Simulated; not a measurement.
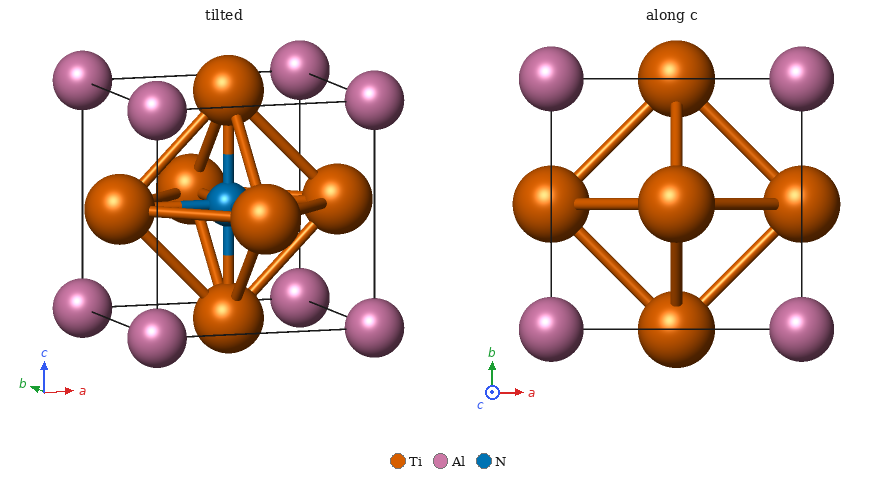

Drawn in the ball-and-stick manner and seen slightly off an axis and along the c axis. The wireframe shows the conventional unit cell. Cell: a = 4.13 Å, b = 4.13 Å, c = 4.13 Å, α = 90.00°, β = 90.00°, γ = 90.00°.

Provenance: a structure listed in the Materials Project. Earlier steps of the study may have refined or changed the cell and positions. It went into a calculation with the program.

### In words:

Formula: Ti3AlN. It belongs to space group Pm-3m (No. 221) and has a primitive cubic lattice. Among the common structure types it is cubic antiperovskite. Counting shared atoms by their share gives 3 Ti, 1 Al, 1 N, or 5 atoms. The coordination, counted out to bonding distance, is Ti 10 and N 6. Some metal-metal contacts may not be counted.

Run with DFT PBE, scalar-relativistic, plane waves, PAW and these settings: a kinetic-energy cutoff of 420 eV, a 10×10×10 k-point grid, Gaussian smearing of 0.1 eV, no spin polarisation.

### Predict the gap.

No gap: in this calculation bands cross the Fermi level.

### What net charge does each kind of atom have (Bader)?

Ti +1.04 e; Al -1.13 e; N -2.00 e.

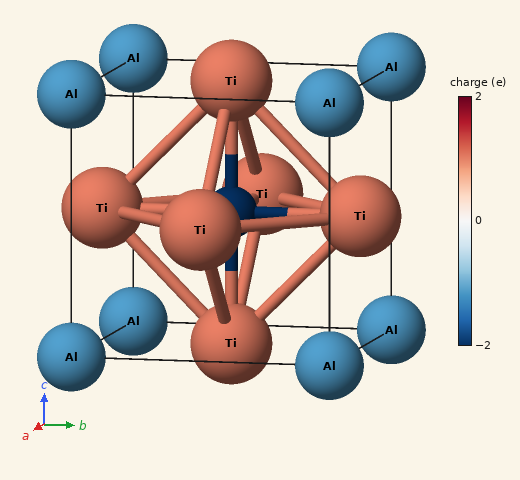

The atoms coloured by those charges. The run's cell of 5 atoms is drawn.

### Has the structure come to rest?

Yes. All forces vanish to within 0.01 eV/Å. The pressure is 0.0 GPa, close to zero.

Run time: a run of the PBE single point behind this (5 atoms in its input) took 1.7 min (wall time) on one thread of Intel Xeon Platinum 8259CL (Skylake/Cascade Lake). The command was `dft run input.yaml --threads 1 --pin off --max-ram 2560MiB --backend cpu --events-out ev --progress --plain --runs-dir out`. The host was shared with other jobs. The program was a development build.
